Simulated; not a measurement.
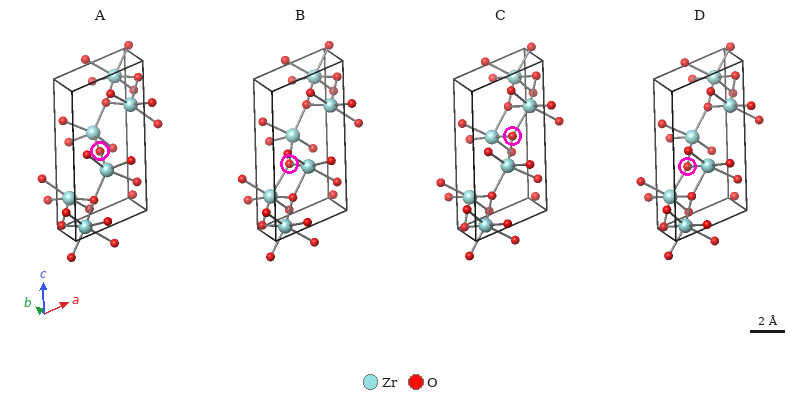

4 geometries from a converged minimum-energy path of a defect cell of composition Zr6O11 with an O vacancy (17 atoms in the cell), shuffled. Style: ball-and-stick. Shown: the reduced simulation cell (origin moved), slightly off an axis. The moving atom is ringed, with any periodic copies. Lengths and directions refer to the drawn axes. Bonds to atoms that aren't drawn are left out.

Computed with DFT PBE, scalar-relativistic, plane waves, PAW. Run with plane-wave cutoff 420 eV; k-point mesh 4 × 4 × 4; Gaussian smearing 0.05 eV; 5 movable images; climbing image from the first iteration; force threshold 0.05 eV/Å; iteration limit 60.

Which frame is the top of the path?

Answer. A. In order along the path, whose images run from 0 to 6: D (image 0, 0.00 eV), B (image 1, +0.28 eV), A (image 3, +2.29 eV), C (image 6, 0.00 eV). It is a vacancy jump: a nearby atom moves into the empty site and leaves its own site empty. An O atom travels furthest, 2.48 Å from end to end, along [2 −2 1], on a straight line. At the highest image its nearest neighbour (Zr) is 1.92 Å away, against 2.05 Å at the start, and the surrounding atoms stand up to 0.30 Å off the mean of their end positions.

Limits of the set-up: the periodic images lie only 5.7 Å apart, so the values are limited by the cell's size.

Cost: 26 min on 4 threads of Arm Neoverse V2, with other jobs on the host, peak memory 3.7 GiB.
